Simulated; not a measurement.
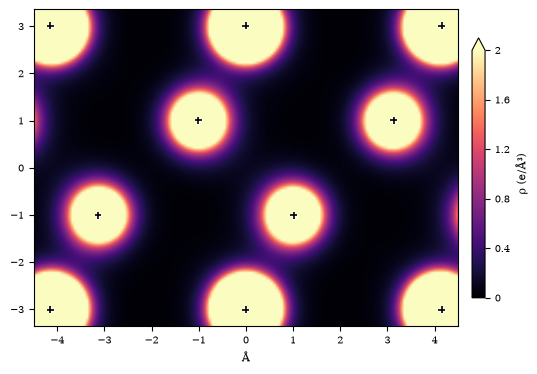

The valence charge density (pseudo) on a plane through atoms (crosses mark nuclei in the plane).

These are results of Kohn-Sham DFT of a periodic cell, r2SCANh, built-in PAW, not measurements.

Candidates:
A. AlPt, a = 3.09 Å, b = 3.09 Å, c = 3.09 Å, α = 90.00°, β = 90.00°, γ = 90.00°. Space group Pm-3m; a cell that goes back to a database of computed crystals (as listed there, or changed since), not necessarily the ambient phase; computed pressure about −5 GPa in this cell.
B. CdO₂, a = 3.48 Å, b = 3.48 Å, c = 4.15 Å, α = 90.00°, β = 90.00°, γ = 120.00°. Space group P-3m1; a cell that goes back to a database of computed crystals (as listed there, or changed since), not necessarily the ambient phase; computed pressure about −11 GPa in this cell.

**Which system is this?**

Candidate B: CdO₂ on the (110) plane of the conventional cell, which holds Cd and O. Cd–O (2.25 Å): ρ at the midpoint is about 0.45 e/Å³.

Of two timed runs behind this (r2SCANh single point; inputs of 2 to 3 atoms), the shorter needed 12 s of wall time and the longer 57 s, on one NVIDIA H100 GPU, with 2 threads of AMD EPYC 7R13 (Zen 3). The hosts were shared, and the program was a development build.
